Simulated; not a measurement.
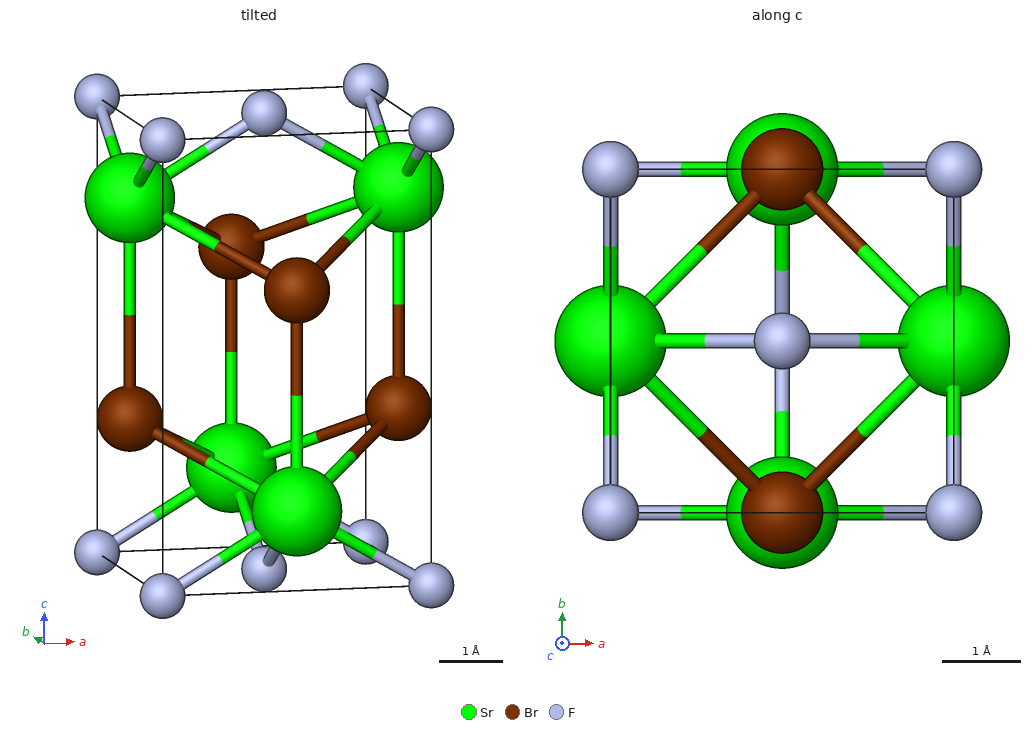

Crystal structure, ball-and-stick style, seen slightly off an axis and along the c axis. The box is the conventional unit cell; atoms on or close to its faces, edges and corners are drawn wherever they repeat.

SrBrF, PbFCl type, space group P4/nmm (No. 129), a = 4.434 Å, b = 4.434 Å, c = 7.407 Å, α = 90.00°, β = 90.00°, γ = 90.00°. Starting structure: a structure listed in the Materials Project. The cell was then strained or its atoms displaced on purpose. It was the input of a calculation with the program.

This one geometry was computed with an electronic-structure code (DFT, plane waves, PAW) at three levels of theory: HSE06, PBE and r2SCAN. It was relaxed with r2SCAN and then strained.

> How does the band gap change with the level of theory?

PBE: a gap of 4.64 eV, direct; r2SCAN: a gap of 5.44 eV, direct; HSE06: a gap of 5.89 eV, direct.

> Collect the results in a table.

| level | cutoff (eV) | k-mesh of the run's cell | gap (eV) | pressure (GPa) |
| --- | --- | --- | --- | --- |
| HSE06 | 420 | 4×4×2 | 5.89 | -3.1 |
| PBE | 420 | 6×6×4 | 4.64 | -2.3 |
| r2SCAN | 500 | 6×6×4 | 5.44 | -3.7 |

Gaps are taken on the k-mesh, the band path or extra points of each run.

Wall times with 6 atoms in the input: PBE single point, 3 s; r2SCAN single point, 7.9 s; HSE06 single point, 42 s. They ran on 4 threads of Arm Neoverse V1. Each time covers all that its run computed. The hosts were shared, so the times are rough. The program was a development build.
